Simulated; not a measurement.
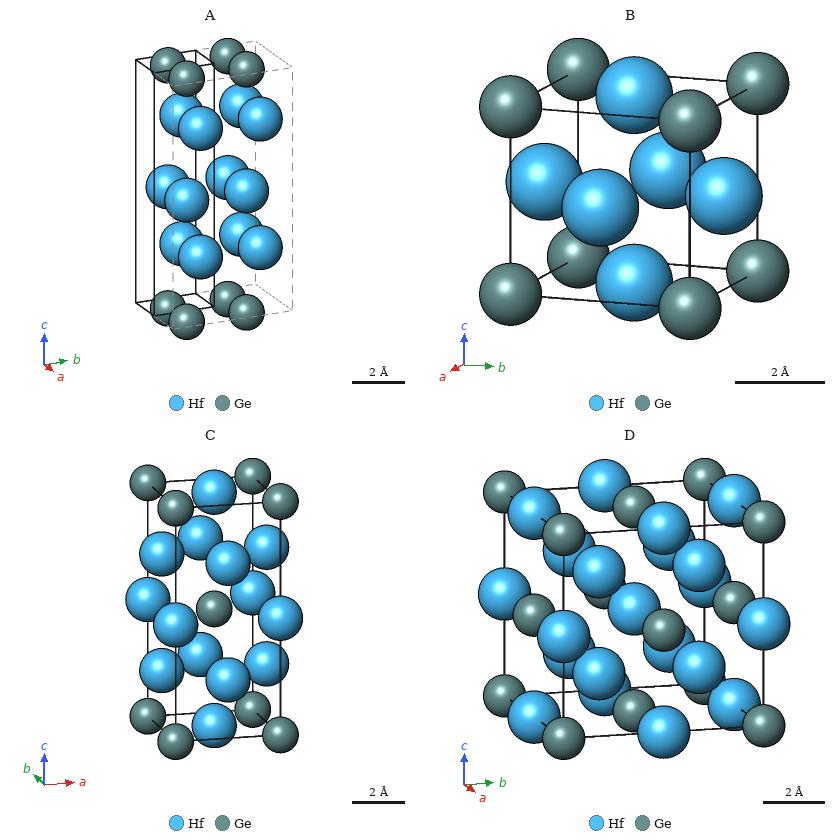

Four structures of Hf₃Ge, each relaxed to rest (conventional cells in solid outline, small ones repeated, each panel with its own scale). Method: DFT PBE, scalar-relativistic, plane waves, PAW, without spin polarisation.

### Name the structure in each panel.

A: 4 atoms a cell on a primitive hexagonal lattice, P-6m2; B: Cu₃Au (L1₂) type, Pm-3m; C: 8 atoms a cell on a body-centred tetragonal lattice, I4/mmm; D: D0₃ (BiF₃ or Fe₃Al type), Fm-3m.

### Rank them by energy, lowest first.

B, then C (+9 meV/atom), A (+76 meV/atom) and D (+270 meV/atom), energies at zero smearing.

### Collect the results in a table.

| panel | structure | E − E(lowest) (meV/atom) | volume (Å³/atom) | gap (eV) |
| --- | --- | --- | --- | --- |
| B | Pm-3m | 0 | 20.0 | metal |
| C | I4/mmm | 9 | 20.4 | metal |
| A | P-6m2 | 76 | 21.0 | metal |
| D | Fm-3m | 270 | 20.0 | metal |

Some of these may be structure types tried for this composition rather than known phases, and the most stable form need not be among them. Gaps are taken on the k-mesh or band path of each run.

Cost: 4 timed runs behind this (PBE cell relaxation; inputs of 4 atoms) took 95 s to 7.4 min of wall time each, on one thread of various Arm Neoverse and Intel Xeon processors. The hosts were shared, so the times are rough. The program was a development build.
